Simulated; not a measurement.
System: P.

Input

```
crystal:
  lattice:
    - [1.643641739, 0.9489570005, 2.9597265076]
    - [-1.643641739, 0.9489570005, 2.9597265076]
    - [0.0, -1.8979140009, 2.9597265076]
  atoms:
    - { symbol: P, position: [0.241294368, 0.241294368, 0.241294368] }
    - { symbol: P, position: [0.758705632, 0.758705632, 0.758705632] }
basis:
  ecutwfc: 420
kpoints:
  mp_grid: { grid: [24, 24, 24] }
hamiltonian:
  xc: pbesol
  dispersion: d3bj
scf:
  occupations: { method: gaussian, width: 0.15 }
output:
  forces: true
  stress: true
  eigenvalues: true
  write_density: true
  write_potential: true
  elf: true
  volumetric_format: npy
```

Launched as:

```sh
dft run input.yaml --threads 1 --pin off --max-ram 2560MiB --backend cpu --events-out ev --progress --plain --runs-dir out
```

Below, planes, directions and counts refer to the conventional cell (a = 3.29 Å, b = 3.29 Å, c = 8.88 Å, α = 90.00°, β = 90.00°, γ = 120.00°).

Space group R-3m; a cell that goes back to a database of computed crystals (as listed there, or changed since), not necessarily the ambient phase.

Level of theory: DFT PBEsol+D3(BJ), scalar-relativistic, plane waves, PAW.

### What will maps of the valence pseudo-density and electron localisation function show?

P–P (2.31 Å): the density is about 0.65 e/Å³ at the midpoint; the ELF peaks at about 0.85 between the atoms.

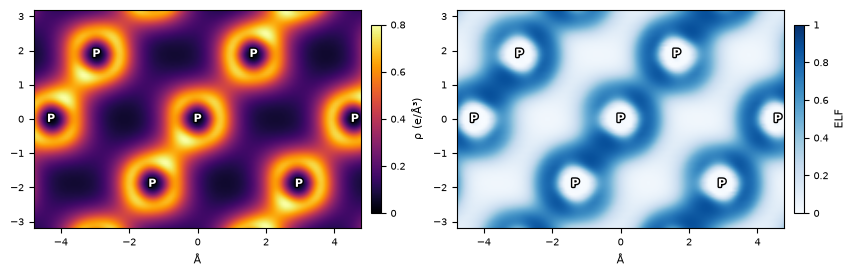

Computed valence pseudo-density and electron localisation function on the (110) plane of the conventional cell, in this order. 

Core electrons are frozen (PAW), and the valence fields are smoothed inside the atomic spheres.

Timing: the PBEsol+D3(BJ) single point behind this (2 atoms in its input) needed 10 s on one thread of AMD EPYC 9R45 (Zen 5), with a peak memory of 0.66 GiB. The host was shared with other jobs. The program was a development build.
